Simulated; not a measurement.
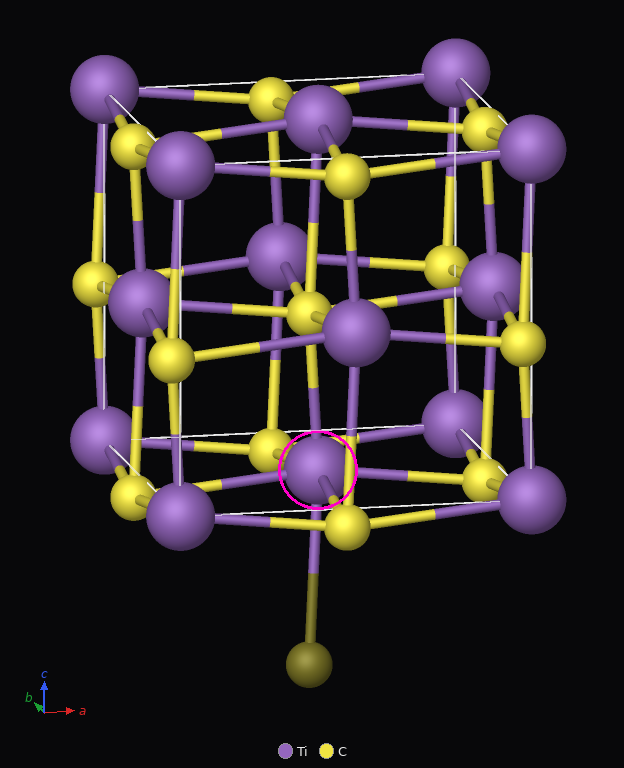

The figure gives a ball-and-stick picture of the atoms, viewed slightly off an axis. The parallelepiped is the drawn cell (a repeat of the simulation cell). The neighbours of the ringed atom that lie outside the box are added in fainter colours.

Bonds shown: C–Ti up to 2.49 Å (cut-off distances).

Read off the composition.

TiC. The cell holds 4 Ti, 4 C, counting shared atoms by their share.

Give the element and the coordination of the marked atom.

It is a titanium atom, bonded to six C in a distorted octahedral arrangement.

How is C coordinated?

Each C has six Ti in a distorted octahedral arrangement.

Is the bonded network molecular, chain-like, layered or three-dimensional?

The bonds build a three-dimensional framework.

From which higher-symmetry structure does this one deviate slightly?

Strictly the space group is Cm (No. 8, within 0.01 Å). It is a distorted form of a face-centred cubic structure, space group Fm-3m (No. 225) within 0.60 Å: rock salt (NaCl type).

Origin of the cell: a structure as deposited in the Crystallography Open Database. The cell was then strained or its atoms displaced on purpose. The program was used for an electronic-structure calculation on it.

At this level of theory the cell isn't at rest (compressed, at 10 GPa and force components up to 1.8 eV/Å), so its distances can differ from those at equilibrium, the more so the softer the solid.

Cost: the PBE single point behind this (2 atoms in its input) needed 28 s of wall time on one thread of Arm Neoverse V2, with a peak memory of 0.76 GiB. Launch command: `dft run input.yaml --threads 1 --pin off --max-ram 2560MiB --backend cpu --events-out ev --progress --plain --runs-dir out`. The host was shared, so the time is rough. The program was a development build.
